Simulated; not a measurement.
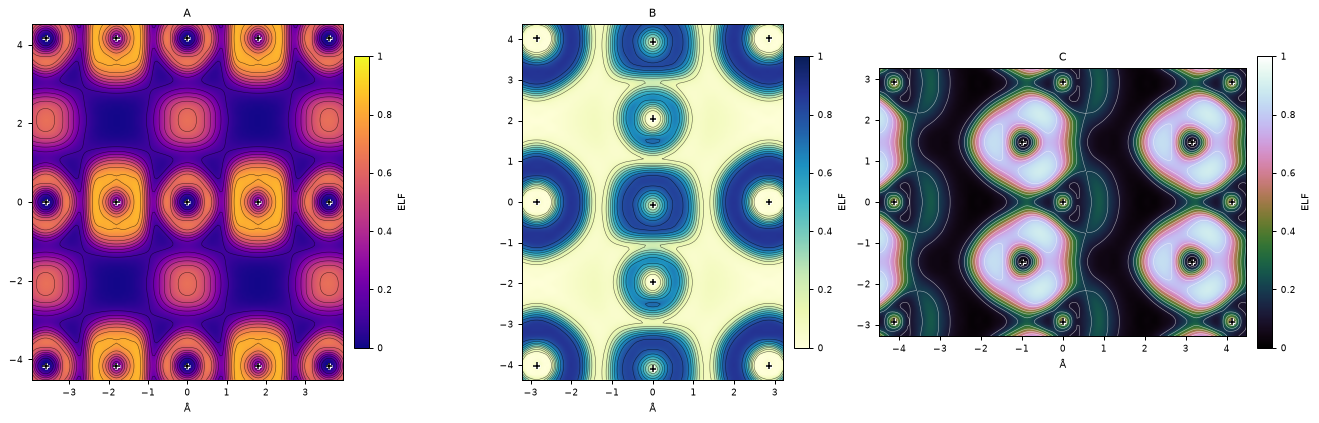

The electron localisation function of 3 systems, each on a plane through atoms (crosses mark nuclei in the plane).

All numbers below come from Kohn-Sham DFT of a periodic cell, PBE, built-in PAW.

System 1: TiO, the (110) plane of the conventional cell. Space group P4/mmm; a generated structure, not necessarily the stable one; computed pressure about 9 GPa in this cell.

```cif
data_structure
_symmetry_space_group_name_H-M 'P 1'
_symmetry_Int_Tables_number 1
_cell_length_a 2.9480
_cell_length_b 2.9480
_cell_length_c 3.6053
_cell_angle_alpha 90.000
_cell_angle_beta 90.000
_cell_angle_gamma 90.000
_cell_volume 31.33
loop_
_atom_site_label
_atom_site_type_symbol
_atom_site_fract_x
_atom_site_fract_y
_atom_site_fract_z
_atom_site_occupancy
Ti1 Ti 0.00000 0.00000 0.00000 1
O1 O 0.00000 0.00000 0.50000 1
```

System 2: Si₃N₄, the (011) plane of the conventional cell. Space group P-43m; a generated structure, not necessarily the stable one.

```yaml
crystal:
  lattice:
    - [4.13078, 0.00000, 0.00000]
    - [0.00000, 4.13078, 0.00000]
    - [0.00000, 0.00000, 4.13078]
  atoms:
    - { symbol: Si, position: [0.00000, 0.00000, 0.50000] }
    - { symbol: Si, position: [0.50000, 0.00000, 0.00000] }
    - { symbol: Si, position: [0.00000, 0.50000, 0.00000] }
    - { symbol: N, position: [0.23952, 0.23952, 0.76048] }
    - { symbol: N, position: [0.76048, 0.76048, 0.76048] }
    - { symbol: N, position: [0.23952, 0.76048, 0.23952] }
    - { symbol: N, position: [0.76048, 0.23952, 0.23952] }
```

System 3: BaTiO₃, the (100) plane of the conventional cell. Space group Cmm2; not relaxed (largest force 0.3 eV/Å); computed pressure about 2 GPa in this cell.

Which map belongs to which system?

Answer. Panel A is system 1, TiO: the plane holds Ti and O. Ti–O (1.80 Å): the ELF peaks at about 0.85 in the valence shell of O, 0.5 Å from its nucleus, and drops to about 0.25 between the two atoms: no localised pair shows between them. Panel B is system 3, BaTiO₃: the plane holds Ba, Ti and O. Ti–O (1.89 Å): the ELF peaks at about 0.80 in the valence shell of O, 0.6 Å from its nucleus, and is about 0.25 at the midpoint (no localised pair shows between them). Panel C is system 2, Si₃N₄: the plane holds Si and N. Si–N (1.77 Å): the ELF peaks at about 0.90 between the atoms: a shared but strongly polarised pair.

Cost: 3 timed runs behind this (PBE single point; inputs of 2 to 7 atoms) took 1.6 to 4 s of wall time each, on 1 to 4 threads of Arm Neoverse V1 or Intel Xeon at 2.3 GHz. Launch command of the longest: `dft run input.yaml --threads 2 --pin off --max-ram 5632MiB --backend cpu --events-out ev --progress --plain --runs-dir out`. The hosts were shared with other jobs. The program was a development build.
